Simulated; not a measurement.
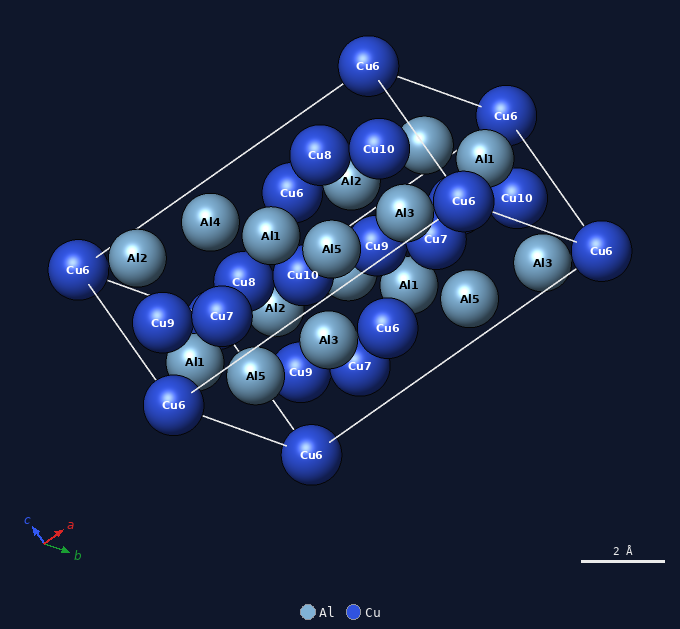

The structure as given in the input (spheres-only view of the cell 2 times as large as that of the calculation, set on its symmetry axes, seen at an oblique angle; atoms are numbered from 1 in the order of the input).

## What a change does: single-point calculation on AlCu

System: AlCu (C2/m, 10 atoms in the cell).
Method of run 1: DFT PBE, scalar-relativistic, plane waves, PAW, no spin polarisation.

The structure derives from an entry of the Crystallography Open Database. Text and figures count atoms from 1; the logs count them from 0 in places.

The input, run 1:
```yaml
crystal:
  lattice:
    - [6.0326693261, -2.0525, 0.0]
    - [6.0326693261, 2.0525, 0.0]
    - [-3.9605040429, 0.0, 5.6660371475]
  atoms:
    - { symbol: Al, position: [0.5, 0.5, 0.5] }
    - { symbol: Al, position: [0.155, 0.155, 0.853] }
    - { symbol: Al, position: [0.845, 0.845, 0.147] }
    - { symbol: Al, position: [0.382, 0.382, 0.777] }
    - { symbol: Al, position: [0.618, 0.618, 0.223] }
    - { symbol: Cu, position: [0.0, 0.0, 0.0] }
    - { symbol: Cu, position: [0.256, 0.256, 0.272] }
    - { symbol: Cu, position: [0.744, 0.744, 0.728] }
    - { symbol: Cu, position: [0.109, 0.109, 0.446] }
    - { symbol: Cu, position: [0.891, 0.891, 0.554] }
basis:
  ecutwfc: 420
kpoints:
  mp_grid: { grid: [6, 6, 6] }
hamiltonian:
  xc: pbe
scf:
  occupations: { method: gaussian, width: 0.1 }
output:
  forces: true
  stress: true
  eigenvalues: true
```

Command:
```bash
dft run input.yaml --threads 2 --pin off --max-ram 5120MiB --backend cpu --events-out ev --progress --plain --runs-dir out
```

Hardware: 2 threads of Intel Xeon @ 2.50GHz (Skylake/Cascade Lake), 192 GiB of memory available, shared host.

Output, shortened to warnings, some set-up lines, iterations and results (run 1):
```
Basis set: ecut = 420 eV, 2765 PW (Γ), exchange–correlation on 90×90×96 points (8 copies of the dense FFT grid, shifted against one another)
Symmetry: 4 space group operations
k-points: 68 of 216
Initial density: superposition of atomic densities (neutral atoms: chi_scale 0, normalization atom), corrected by the library's trained network
[...]
SCF iter   1: F=—  HF=-35815.510936 eV  |F-HF|=—  |Δ(HF+E_count)|=         —  Δρ=2.92e-3  dr2=9.51e-3  ethr=1.77e-3  ⟨swp⟩=6.9  Hψ=17998  notcnv=0  defer=49
SCF iter   2: F=—  HF=-35815.510634 eV  |F-HF|=—  |Δ(HF+E_count)|=   3.02e-4  Δρ=1.15e-3  dr2=2.48e-3  ethr=8.65e-6  ⟨swp⟩=2.0  Hψ=7228  notcnv=0  defer=63
SCF iter   3: F=—  HF=-35815.510461 eV  |F-HF|=—  |Δ(HF+E_count)|=   1.73e-4  Δρ=7.38e-4  dr2=1.27e-3  ethr=2.25e-6  ⟨swp⟩=2.5  Hψ=6882  notcnv=0  defer=63
SCF iter   4: F=—  HF=-35815.510287 eV  |F-HF|=—  |Δ(HF+E_count)|=   1.74e-4  Δρ=1.58e-4  dr2=1.32e-4  ethr=1.16e-6  ⟨swp⟩=2.3  Hψ=6236  notcnv=0  defer=63
SCF iter   5: F=—  HF=-35815.510262 eV  |F-HF|=—  |Δ(HF+E_count)|=   2.55e-5  Δρ=1.83e-4  dr2=3.61e-5  ethr=1.20e-7  ⟨swp⟩=2.0  Hψ=6427  notcnv=0  defer=63
SCF iter   6: F=—  HF=-35815.510250 eV  |F-HF|=—  |Δ(HF+E_count)|=   1.13e-5  Δρ=8.72e-5  dr2=8.04e-6  ethr=3.28e-8  ⟨swp⟩=2.0  Hψ=6296  notcnv=0  defer=63
SCF iter   7: F=—  HF=-35815.510249 eV  |F-HF|=—  |Δ(HF+E_count)|=   1.08e-6  Δρ=1.92e-5  dr2=5.39e-7  ethr=7.31e-9  ⟨swp⟩=2.0  Hψ=6148  notcnv=0  defer=63
SCF iter   8: F=-35815.510249 eV  HF=-35815.510249 eV  |F-HF|=5.60e-8  |Δ(HF+E_count)|=   4.63e-9  Δρ=5.22e-6  dr2=4.14e-8  ethr=9.09e-11  ⟨swp⟩=7.7  Hψ=19316  notcnv=0
SCF 1 converged in 8 iterations: F = -35815.510249 eV  dr2 = 4.14e-8
SCF converged after 8 iterations
Free energy (F): -35815.510249 eV
Harris-Foulkes:  -35815.510249 eV  (|F-HF|=5.60e-8)
Internal energy: -35815.498062 eV  (E = F + TS)
E sigma→0 (E₀):  -35815.504155 eV
Entropy (-TS):   -0.012188 eV (-1.219 meV/atom)
Fermi energy:    11.998442 eV
--- Per-component energies (eV) ---
  E_band       = -2240.777803
  E_kinetic    = 1615.736985
  E_local      = -28289.216346  (includes V_loc(G=0)·N_el)
  E_nonlocal   = 1979.952105
  E_hartree    = 12714.767062
  E_xc         = -651.032981
  E_vxc        = -728.891867  (∫ρ·V_xc dr)
  E_paw        = -10634.838273  (= ΣΔE_a)
  E_vpaw       = -2247.901447  (= ΣTr[D̂ρ^β])
  E_aug_tail   = 0.001411  (compensation charges beyond the density's cutoff)
  E_ewald      = -12550.868025
  E_smearing   = -0.012188  (= −TS)
  E_closure    = -0.000000  (closes the sum)
  Σ components = -35815.510249   (vs F -35815.510249, Δ=0.00e0)
--- Forces (eV/Å), atoms counted from 1 ---
  atom   1  Al    -0.00000000     0.00000000     0.00000000
  atom   2  Al     0.13683029     0.00000000    -0.24440874
  atom   3  Al    -0.13683029    -0.00000000     0.24440874
  atom   4  Al    -0.05943194     0.00000000    -0.57875950
  atom   5  Al     0.05943194    -0.00000000     0.57875950
  atom   6  Cu     0.00000000     0.00000000     0.00000000
  atom   7  Cu     0.12220794    -0.00000000     0.28102242
  atom   8  Cu    -0.12220794     0.00000000    -0.28102242
  atom   9  Cu     0.05480240     0.00000000     0.06831657
  atom  10  Cu    -0.05480240     0.00000000    -0.06831657
  max |Σ_I F_I| component: 1.25e-16 eV/Å
--- Stress (GPa, compression-positive) ---
        0.372905       0.000000       1.346298
        0.000000       0.151787      -0.000000
        1.346298      -0.000000       1.641514
  P = ⅓ Tr σ = 0.7221 GPa (7.221 kbar)
```

For run 2 the input was changed thus:
```diff
-  mp_grid: { grid: [6, 6, 6] }
+  mp_grid: { grid: [4, 4, 4], shift: [0.5, 0.5, 0.5] }
```

How does run 2 compare with run 1?

The free energy of run 2 is 3.0 meV per atom lower, which measures how much it depends on this numerical setting. The pressure goes from 0.72 to 0.49 GPa. The largest force goes from 0.582 to 0.641 eV/Å. The number of SCF iterations is the same. The irreducible k-points go from 68 to 20. On the same kind of shared host run 2 took about 0.29 times as long.

Output, shortened to warnings, some set-up lines, iterations and results (run 2):
```
Basis set: ecut = 420 eV, 2765 PW (Γ), exchange–correlation on 90×90×96 points (8 copies of the dense FFT grid, shifted against one another)
Symmetry: 4 space group operations
k-points: 20 of 64
Initial density: superposition of atomic densities (neutral atoms: chi_scale 0, normalization atom), corrected by the library's trained network
[...]
SCF iter   1: F=—  HF=-35815.541353 eV  |F-HF|=—  |Δ(HF+E_count)|=         —  Δρ=2.68e-3  dr2=8.28e-3  ethr=1.77e-3  ⟨swp⟩=6.7  Hψ=5247  notcnv=0  defer=8
SCF iter   2: F=—  HF=-35815.541255 eV  |F-HF|=—  |Δ(HF+E_count)|=   9.78e-5  Δρ=1.23e-3  dr2=3.05e-3  ethr=7.53e-6  ⟨swp⟩=2.2  Hψ=2196  notcnv=0  defer=13
SCF iter   3: F=—  HF=-35815.541013 eV  |F-HF|=—  |Δ(HF+E_count)|=   2.43e-4  Δρ=7.60e-4  dr2=1.38e-3  ethr=2.77e-6  ⟨swp⟩=2.2  Hψ=1808  notcnv=0  defer=13
SCF iter   4: F=—  HF=-35815.540758 eV  |F-HF|=—  |Δ(HF+E_count)|=   2.55e-4  Δρ=1.68e-4  dr2=1.28e-4  ethr=1.25e-6  ⟨swp⟩=2.1  Hψ=1877  notcnv=0  defer=13
SCF iter   5: F=—  HF=-35815.540740 eV  |F-HF|=—  |Δ(HF+E_count)|=   1.87e-5  Δρ=1.78e-4  dr2=3.39e-5  ethr=1.16e-7  ⟨swp⟩=2.0  Hψ=1889  notcnv=0  defer=13
SCF iter   6: F=—  HF=-35815.540725 eV  |F-HF|=—  |Δ(HF+E_count)|=   1.47e-5  Δρ=8.17e-5  dr2=6.81e-6  ethr=3.09e-8  ⟨swp⟩=2.0  Hψ=1843  notcnv=0  defer=13
SCF iter   7: F=—  HF=-35815.540724 eV  |F-HF|=—  |Δ(HF+E_count)|=   6.94e-7  Δρ=2.10e-5  dr2=6.57e-7  ethr=6.19e-9  ⟨swp⟩=2.0  Hψ=1769  notcnv=0  defer=13
SCF iter   8: F=-35815.540724 eV  HF=-35815.540724 eV  |F-HF|=4.30e-8  |Δ(HF+E_count)|=   1.33e-8  Δρ=4.28e-6  dr2=3.89e-8  ethr=9.09e-11  ⟨swp⟩=7.5  Hψ=5669  notcnv=0
SCF 1 converged in 8 iterations: F = -35815.540724 eV  dr2 = 3.89e-8
SCF converged after 8 iterations
Free energy (F): -35815.540724 eV
Harris-Foulkes:  -35815.540724 eV  (|F-HF|=4.30e-8)
Internal energy: -35815.528581 eV  (E = F + TS)
E sigma→0 (E₀):  -35815.534653 eV
Entropy (-TS):   -0.012143 eV (-1.214 meV/atom)
Fermi energy:    12.064518 eV
--- Per-component energies (eV) ---
  E_band       = -2241.468081
  E_kinetic    = 1615.672047
  E_local      = -28288.511533  (includes V_loc(G=0)·N_el)
  E_nonlocal   = 1979.914079
  E_hartree    = 12714.172693
  E_xc         = -650.980104
  E_vxc        = -728.832730  (∫ρ·V_xc dr)
  E_paw        = -10634.929150  (= ΣΔE_a)
  E_vpaw       = -2248.068868  (= ΣTr[D̂ρ^β])
  E_aug_tail   = 0.001411  (compensation charges beyond the density's cutoff)
  E_ewald      = -12550.868025
  E_smearing   = -0.012143  (= −TS)
  E_closure    = 0.000000  (closes the sum)
  Σ components = -35815.540724   (vs F -35815.540724, Δ=0.00e0)
--- Forces (eV/Å), atoms counted from 1 ---
  atom   1  Al    -0.00000000     0.00000000     0.00000000
  atom   2  Al     0.11925590     0.00000000    -0.26161559
  atom   3  Al    -0.11925590    -0.00000000     0.26161559
  atom   4  Al    -0.03990147     0.00000000    -0.63951060
  atom   5  Al     0.03990147    -0.00000000     0.63951060
  atom   6  Cu     0.00000000     0.00000000     0.00000000
  atom   7  Cu     0.14001967    -0.00000000     0.28779625
  atom   8  Cu    -0.14001967     0.00000000    -0.28779625
  atom   9  Cu     0.04954473     0.00000000     0.06823719
  atom  10  Cu    -0.04954473     0.00000000    -0.06823719
  max |Σ_I F_I| component: 0.00e0 eV/Å
--- Stress (GPa, compression-positive) ---
        0.033604       0.000000       0.841284
        0.000000      -0.645649      -0.000000
        0.841284      -0.000000       2.085718
  P = ⅓ Tr σ = 0.4912 GPa (4.912 kbar)
```

The two runs side by side:

```csv
quantity,run 1,run 2
outcome,converged,converged
free energy per atom (eV),−3581.5510,−3581.5541
"energy per atom, smearing taken to zero (eV)",−3581.5504,−3581.5535
gap on the mesh (eV),0.00,0.00
pressure (GPa),0.72,0.49
largest force (eV/Å),0.582,0.641
SCF iterations,8,8
irreducible k-points,68,20
plane waves at Γ,2765,2765
wall time (shared host),24 s,6.7 s
```
